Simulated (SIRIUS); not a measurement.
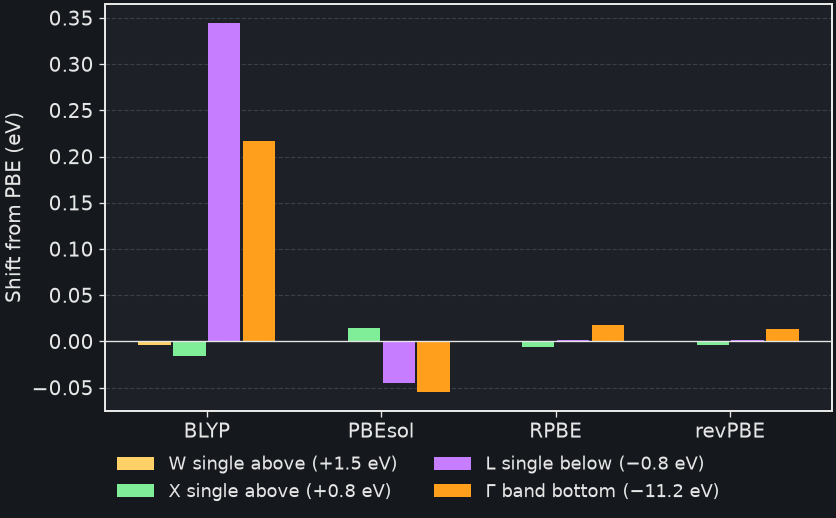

Levels near the Fermi level of fcc Ir, space group Fm-3m (No. 225), 1 atom in the primitive cell (cubic a = 3.831 Å), a metal, by five methods on one cell, as shifts from PBE. Each level is counted from the Fermi level of its run and named by k point, degeneracy (spin aside) and side; the legend gives its PBE energy; the band bottom is the lowest valence level above the core-like shells.

> Which method departs most from PBE, and how?

BLYP: it moves W single above by 0.00 eV, X single above by −0.02 eV, L single below by +0.34 eV and Γ band bottom by +0.22 eV. At these levels the other methods stay within 0.05 eV of PBE.

> How does the occupied bandwidth compare?

The Fermi level lies 11.01 eV (BLYP), 11.23 eV (PBE), 11.28 eV (PBEsol), 11.21 eV (RPBE) and 11.21 eV (revPBE) above the band bottom.

| method | W single above (eV) | X single above (eV) | L single below (eV) | Γ band bottom (eV) |
| --- | --- | --- | --- | --- |
| BLYP | 1.48 | 0.83 | −0.48 | −11.01 |
| PBE | 1.48 | 0.85 | −0.82 | −11.23 |
| PBEsol | 1.48 | 0.86 | −0.87 | −11.28 |
| RPBE | 1.48 | 0.84 | −0.82 | −11.21 |
| revPBE | 1.48 | 0.84 | −0.82 | −11.21 |

Settings. BLYP: all-electron FP-LAPW, 12×12×12 k mesh, Fermi-Dirac smearing of 0.05 eV (SIRIUS). PBE: all-electron FP-LAPW, 12×12×12 k mesh, Fermi-Dirac smearing of 0.05 eV (SIRIUS). PBEsol: all-electron FP-LAPW, 12×12×12 k mesh, Fermi-Dirac smearing of 0.05 eV (SIRIUS). RPBE: all-electron FP-LAPW, 12×12×12 k mesh, Fermi-Dirac smearing of 0.05 eV (SIRIUS). revPBE: all-electron FP-LAPW, 12×12×12 k mesh, Fermi-Dirac smearing of 0.05 eV (SIRIUS). No run carries moments or holds spin-orbit coupling.

Spin-orbit coupling is left out, which matters for Ir. The Fermi levels are those of this mesh and smearing.

Wall times: PBEsol equation of state, 44 s; RPBE equation of state, 53 s; revPBE equation of state, 54 s; PBE equation of state, 55 s; BLYP equation of state, 58 s. They ran on one thread of Arm Neoverse V1 or Intel Xeon Platinum 8259CL (Skylake/Cascade Lake). The times give a sense of scale, and aren't a controlled comparison. The hosts were shared with other jobs, which can slow a run.
